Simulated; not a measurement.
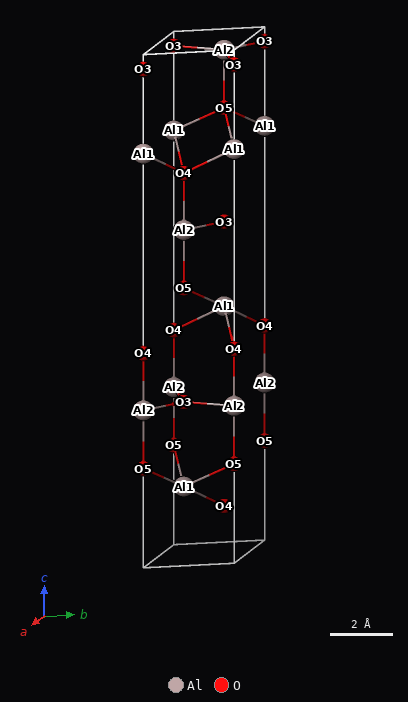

Fig. 1: The structure as given in the input (ball-and-stick view of the cell 3 times as large as that of the calculation, set on its symmetry axes, seen slightly off an axis; atoms are numbered from 1 in the order of the input). An atom can appear more than once, as a periodic image. Near neighbours in the periodic cell (some may lie outside the picture): Al has 6 O at 1.96 to 1.98 Å; Al has 5 O at 1.73 to 1.96 Å; O has 3 Al at 1.73 Å; O has 4 Al at 1.92 to 1.98 Å.

## Two runs on Al$_{2}$O$_{3}$

System: Al$_{2}$O$_{3}$ (R3m, 5 atoms in the cell).
Method of the first run: DFT LDA, scalar-relativistic, plane waves, PAW, no spin polarisation.

The structure derives from a Materials Project entry. Text and figures count atoms from 1; the logs count them from 0 in places.

**Input, the first run**
```yaml
crystal:
  lattice:
    - [1.500843248, 0.8665122532, 5.76671378]
    - [-1.500843248, 0.8665122532, 5.76671378]
    - [0.0, -1.7330245065, 5.76671378]
  atoms:
    - { symbol: Al, position: [0.80706128, 0.80706128, 0.80706128] }
    - { symbol: Al, position: [0.30673961, 0.30673961, 0.30673961] }
    - { symbol: O, position: [0.97182741, 0.97182741, 0.97182741] }
    - { symbol: O, position: [0.41787587, 0.41787587, 0.41787587] }
    - { symbol: O, position: [0.19349481, 0.19349481, 0.19349481] }
basis:
  ecutwfc: 420
kpoints:
  mp_grid: { grid: [12, 12, 12] }
hamiltonian:
  xc: lda
scf:
  occupations: { method: fermi_dirac, width: 1.7 }
output:
  forces: true
  stress: true
  eigenvalues: true
```

Command:
```bash
dft run input.yaml --threads 1 --pin off --max-ram 2560MiB --backend cpu --events-out ev --progress --plain --runs-dir out
```

Hardware: 1 thread of Intel Xeon (Granite Rapids), 96 GiB of memory available, shared host.

**Output, shortened to warnings, some set-up lines, iterations and results (the first run)**
```
Basis set: ecut = 420 eV, 841 PW (Γ), FFT grids on a1−a3, a2−a3, a3
Symmetry: 6 space group operations
k-points: 189 of 1728 (time reversal used)
Initial density: superposition of atomic densities (neutral atoms: chi_scale 0, normalization atom), corrected by the library's trained network
[...]
SCF iter   1: F=—  HF=-2701.177250 eV  |F-HF|=—  |Δ(HF+E_count)|=         —  Δρ=3.22e-2  dr2=5.33e-1  ethr=1.77e-3  ⟨swp⟩=5.8  Hψ=28792  notcnv=0
SCF iter   2: F=—  HF=-2701.077452 eV  |F-HF|=—  |Δ(HF+E_count)|=   9.98e-2  Δρ=1.72e-2  dr2=1.83e-1  ethr=1.77e-3  ⟨swp⟩=1.0  Hψ=7182  notcnv=0
SCF iter   3: F=—  HF=-2701.029057 eV  |F-HF|=—  |Δ(HF+E_count)|=   4.84e-2  Δρ=3.03e-3  dr2=1.11e-2  ethr=7.61e-4  ⟨swp⟩=1.0  Hψ=5684  notcnv=0
SCF iter   4: F=—  HF=-2701.026443 eV  |F-HF|=—  |Δ(HF+E_count)|=   2.61e-3  Δρ=8.28e-4  dr2=1.34e-3  ethr=4.62e-5  ⟨swp⟩=1.0  Hψ=6246  notcnv=0
SCF iter   5: F=—  HF=-2701.026088 eV  |F-HF|=—  |Δ(HF+E_count)|=   3.55e-4  Δρ=2.40e-4  dr2=7.40e-5  ethr=5.57e-6  ⟨swp⟩=1.0  Hψ=6398  notcnv=0
SCF iter   6: F=—  HF=-2701.026067 eV  |F-HF|=—  |Δ(HF+E_count)|=   2.08e-5  Δρ=7.94e-5  dr2=4.29e-6  ethr=3.09e-7  ⟨swp⟩=1.0  Hψ=5750  notcnv=0
SCF iter   7: F=—  HF=-2701.026067 eV  |F-HF|=—  |Δ(HF+E_count)|=   6.42e-7  Δρ=1.75e-5  dr2=1.40e-7  ethr=1.79e-8  ⟨swp⟩=1.2  Hψ=5709  notcnv=0
SCF iter   8: F=-2701.026067 eV  HF=-2701.026067 eV  |F-HF|=2.97e-9  |Δ(HF+E_count)|=   5.10e-9  Δρ=4.09e-6  dr2=8.12e-9  ethr=4.17e-10  ⟨swp⟩=5.2  Hψ=20245  notcnv=0
SCF 1 converged in 8 iterations: F = -2701.026067 eV  dr2 = 8.12e-9
SCF converged after 8 iterations
Free energy (F): -2701.026067 eV
Harris-Foulkes:  -2701.026067 eV  (|F-HF|=2.97e-9)
Internal energy: -2694.714280 eV  (E = F + TS)
E sigma→0 (E₀):  -2697.870173 eV
Entropy (-TS):   -6.311787 eV (-1262.357 meV/atom)
Fermi energy:    10.809380 eV
--- Per-component energies (eV) ---
  E_band       = 12.385540
  E_kinetic    = 587.918571
  E_local      = -1027.168534  (includes V_loc(G=0)·N_el)
  E_nonlocal   = 171.073418
  E_hartree    = 372.621076
  E_xc         = -300.721735
  E_vxc        = -344.195687  (∫ρ·V_xc dr)
  E_paw        = -1329.895701  (= ΣΔE_a)
  E_vpaw       = -120.491720  (= ΣTr[D̂ρ^β])
  E_aug_tail   = 0.007662  (compensation charges beyond the density's cutoff)
  E_ewald      = -1168.951235
  E_core_change = 0.402198  (= ΣΔE_core)
  E_smearing   = -6.311787  (= −TS)
  E_closure    = 0.000000  (closes the sum)
  Σ components = -2701.026067   (vs F -2701.026067, Δ=0.00e0)
--- Forces (eV/Å), atoms counted from 1 ---
  atom   1  Al    -0.00000000     0.00000000    -0.16557268
  atom   2  Al     0.00000000    -0.00000000     0.06360946
  atom   3  O     -0.00000000     0.00000000    -0.04977093
  atom   4  O     -0.00000000    -0.00000000     0.27156231
  atom   5  O      0.00000000     0.00000000    -0.11984290
  max |Σ_I F_I| component: 1.47e-5 eV/Å
--- Stress (GPa, compression-positive) ---
       13.660464       0.000000       0.000000
        0.000000      13.660464       0.000000
        0.000000       0.000000       5.074547
  P = ⅓ Tr σ = 10.7985 GPa (107.985 kbar)
```

The second run used a changed input.

**The two runs side by side**

```tsv
quantity	the first run	the second run
outcome	converged	converged
free energy per atom (eV)	−540.2052	−539.8656
energy per atom, smearing taken to zero (eV)	−539.5740	−539.8703
gap on the mesh (eV)	4.46	4.21
pressure (GPa)	10.80	−4.24
largest force (eV/Å)	0.272	0.013
SCF iterations	8	6
irreducible k-points	189	189
plane waves at Γ	841	841
wall time (shared host)	9 s	6.9 s
```

What was changed in the input?

The change (lines with − go, lines with + come):
```diff
-  occupations: { method: fermi_dirac, width: 1.7 }
+  occupations: { method: methfessel_paxton, width: 1.7 }
```

The energy of the second run (smearing taken to zero) is 296.3 meV per atom lower, which measures how much it depends on this numerical setting. The gap on the mesh goes from 4.46 to 4.21 eV. The pressure goes from 10.80 to −4.24 GPa. The largest force goes from 0.272 to 0.013 eV/Å. The SCF takes 6 iterations against 8.

**Output, shortened to warnings, some set-up lines, iterations and results (the second run)**
```
Basis set: ecut = 420 eV, 841 PW (Γ), FFT grids on a1−a3, a2−a3, a3
Symmetry: 6 space group operations
k-points: 189 of 1728 (time reversal used)
Initial density: superposition of atomic densities (neutral atoms: chi_scale 0, normalization atom), corrected by the library's trained network
[...]
SCF iter   1: F=—  HF=-2699.355346 eV  |F-HF|=—  |Δ(HF+E_count)|=         —  Δρ=1.50e-2  dr2=9.00e-2  ethr=1.77e-3  ⟨swp⟩=5.0  Hψ=18954  notcnv=0
SCF iter   2: F=—  HF=-2699.329878 eV  |F-HF|=—  |Δ(HF+E_count)|=   2.55e-2  S|Δr|=    0.00e0  Δρ=3.63e-3  dr2=5.66e-3  ethr=3.75e-4  ⟨swp⟩=1.5  Hψ=5912  notcnv=0
SCF iter   3: F=—  HF=-2699.328197 eV  |F-HF|=—  |Δ(HF+E_count)|=   1.68e-3  S|Δr|=    0.00e0  Δρ=9.22e-4  dr2=1.95e-4  ethr=2.36e-5  ⟨swp⟩=2.1  Hψ=5508  notcnv=0
SCF iter   4: F=—  HF=-2699.328120 eV  |F-HF|=—  |Δ(HF+E_count)|=   7.66e-5  S|Δr|=    0.00e0  Δρ=5.16e-5  dr2=6.34e-7  ethr=8.12e-7  ⟨swp⟩=2.0  Hψ=5541  notcnv=0
SCF iter   5: F=—  HF=-2699.328120 eV  |F-HF|=—  |Δ(HF+E_count)|=   3.56e-7  S|Δr|=    0.00e0  Δρ=1.24e-5  dr2=4.73e-8  ethr=4.17e-10  ⟨swp⟩=6.0  Hψ=18792  notcnv=0
SCF iter   6: F=-2699.328120 eV  HF=-2699.328120 eV  |F-HF|=2.19e-9  |Δ(HF+E_count)|=   1.43e-8  S|Δr|=    0.00e0  Δρ=2.85e-6  dr2=2.85e-9  ethr=1.97e-10  ⟨swp⟩=2.0  Hψ=12576 …
SCF 1 converged in 6 iterations: F = -2699.328120 eV  dr2 = 2.85e-9
SCF converged after 6 iterations
Stability not checked: this state was not tested for a lower state beside it, because cold or Methfessel-Paxton smearing, or corrected tetrahedra, fill the levels in a way that the test cannot read (fill_not_monotonic; see scf.lower_state_search)
Free energy (F): -2699.328120 eV
Harris-Foulkes:  -2699.328120 eV  (|F-HF|=2.19e-9)
Internal energy: -2699.421974 eV  (E = F + TS)
E sigma→0 (E₀):  -2699.351584 eV
Entropy (-TS):   0.093854 eV (18.771 meV/atom)
Fermi energy:    10.437416 eV
Step filling:    the computed levels leave a gap of 4.2087 eV = 2.5 smearing widths at the electron count; against every level under it full and every level over it empty, smearing changes F+E_penalty+E_count by +12.200 meV and its σ→0 estimate by -11.264 meV
--- Per-component energies (eV) ---
  E_band       = 12.832464
  E_kinetic    = 586.094237
  E_local      = -1033.493347  (includes V_loc(G=0)·N_el)
  E_nonlocal   = 169.730469
  E_hartree    = 378.045144
  E_xc         = -301.071804
  E_vxc        = -344.732728  (∫ρ·V_xc dr)
  E_paw        = -1330.185384  (= ΣΔE_a)
  E_vpaw       = -120.863512  (= ΣTr[D̂ρ^β])
  E_aug_tail   = 0.007748  (compensation charges beyond the density's cutoff)
  E_ewald      = -1168.951235
  E_core_change = 0.402198  (= ΣΔE_core)
  E_smearing   = 0.093854  (= −TS)
  E_closure    = -0.000000  (closes the sum)
  Σ components = -2699.328120   (vs F -2699.328120, Δ=0.00e0)
--- Forces (eV/Å), atoms counted from 1 ---
  atom   1  Al    -0.00000000     0.00000000    -0.01111139
  atom   2  Al     0.00000000    -0.00000000     0.00146286
  atom   3  O      0.00000000    -0.00000000     0.00562678
  atom   4  O     -0.00000000     0.00000000    -0.00872074
  atom   5  O      0.00000000    -0.00000000     0.01273425
  max |Σ_I F_I| component: 8.24e-6 eV/Å
--- Stress (GPa, compression-positive) ---
       -4.065154       0.000000       0.000000
        0.000000      -4.065154       0.000000
        0.000000       0.000000      -4.603525
  P = ⅓ Tr σ = -4.2446 GPa (-42.446 kbar)
```
